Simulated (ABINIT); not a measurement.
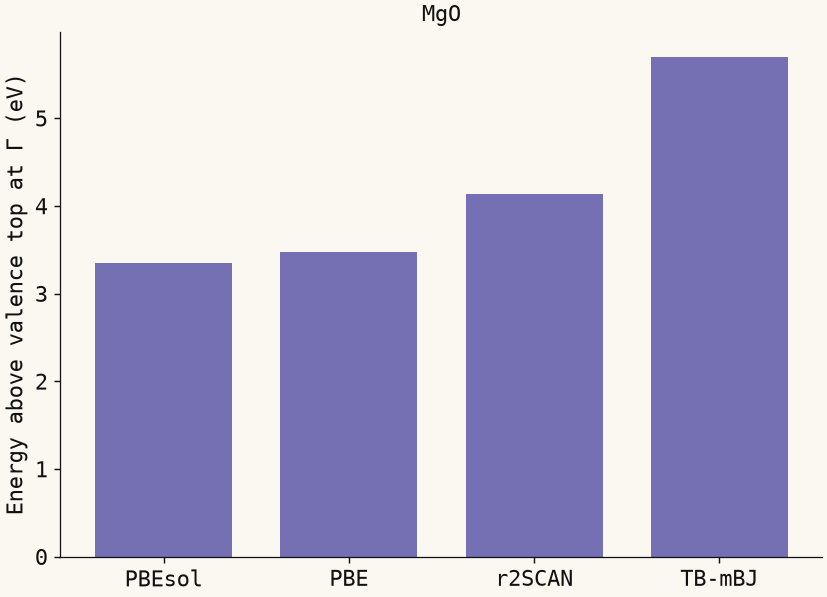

Lowest conduction level at Γ, counted from the valence-band top at Γ, by several methods on one cell of wurtzite MgO, space group P6_3mc (No. 186), 4 atoms in the cell; a = 3.308 Å, c = 4.983 Å (hexagonal axes). All runs are without spin-orbit coupling and carry no moments.

Question: How do the methods rank at Γ?

Answer: From low to high: PBEsol 3.35, PBE 3.47, r2SCAN 4.14, TB-mBJ 5.70 eV.

| method | program | Γ (eV) |
| --- | --- | --- |
| PBEsol | ABINIT | 3.35 |
| PBE | ABINIT | 3.47 |
| r2SCAN | ABINIT | 4.14 |
| TB-mBJ | ABINIT | 5.70 |

Settings. PBEsol: JTH PAW PBE v2.0, 9×9×6 k mesh, 626 eV cutoff, Fermi-Dirac smearing of 0.05 eV (ABINIT). PBE: JTH PAW PBE v2.0, 9×9×6 k mesh, 626 eV cutoff, Fermi-Dirac smearing of 0.05 eV (ABINIT 10.8.3 (patched build)). r2SCAN: JTH PAW PBE v2.0, 9×9×6 k mesh, 762 eV cutoff, Fermi-Dirac smearing of 0.05 eV (ABINIT 10.8.3 (patched build)). TB-mBJ: JTH PAW LDA v2.0, 8×8×5 k mesh, 762 eV cutoff, Fermi-Dirac smearing of 0.05 eV (ABINIT 10.8.3 (patched build)).

These are four of the 6 methods that were run on this cell. The usual form of MgO is rocksalt. PBEsol, r2SCAN and TB-mBJ: the PAW data sets were made with another functional. LDA, GGA and most meta-GGA functionals understate gaps. TB-mBJ: the constant c of TB-mBJ comes from the pseudo density here, which moves gaps by up to 0.3 eV between sets of potentials.

Wall time of the runs with 4 atoms in the input: PBE band structure, 49 s; PBEsol band structure, 54 s; r2SCAN band structure, 2.8 min; TB-mBJ band structure, 9.9 min. They ran on one thread of AMD EPYC 9R45 (Zen 5) or Arm Neoverse V1. Launch command: `abinit run.abi > log 2>&1`. Each time covers all that its run computed. The hosts were shared with other jobs.
